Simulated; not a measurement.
One cell, run at 6 values of the k-point mesh.
The run: Mo2N (R-3m, 3 atoms in the cell), by DFT PBEsol, scalar-relativistic, plane waves, PAW; cutoff 420 eV, Gaussian smearing of 0.1 eV.
ΔE is the free energy less its value at the densest setting, 24×24×24.
Dashed lines or grey bands mark the tolerance: 1 meV/atom and 0.005 eV/Å.
On logarithmic panels, open markers lie below the reference value and filled ones above.
The atoms sit off their equilibrium sites.
Values: 1×1×1, 3×3×3, 6×6×6, 12×12×12, 18×18×18 and 24×24×24.

### How do the results converge (to 1 meV/atom and 0.005 eV/Å)?

The free energy is within 1 meV/atom of the densest setting's value from 12×12×12 on. It is off by 2100 meV/atom at 1×1×1, 220 meV/atom at 3×3×3 and 6.7 meV/atom at 6×6×6. The largest force is within 0.005 eV/Å of the densest setting's value from 18×18×18 on. It is off by 7.9 eV/Å at 1×1×1, 0.076 eV/Å at 6×6×6 and 0.021 eV/Å at 12×12×12. The system is metallic at this level.

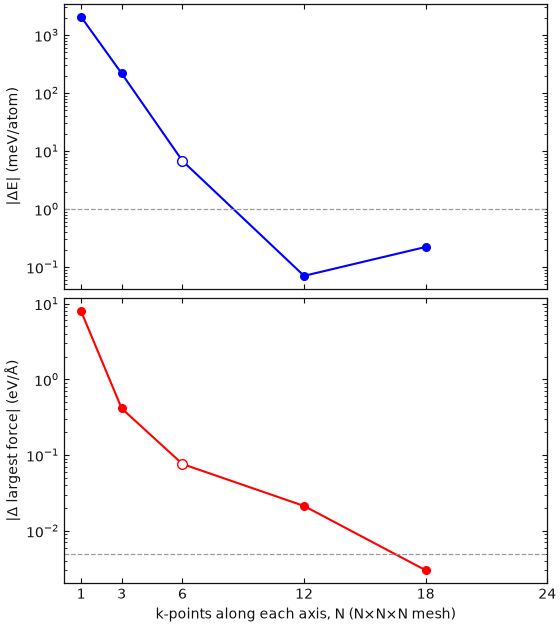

Run times: 6 timed runs behind this (PBEsol single point; inputs of 3 atoms) took 0.41 to 28 s of wall time each (median 2.6 s), on one thread of Intel Xeon Platinum 8488C (Sapphire Rapids). The hosts were shared, so the times are rough. The program was a development build.
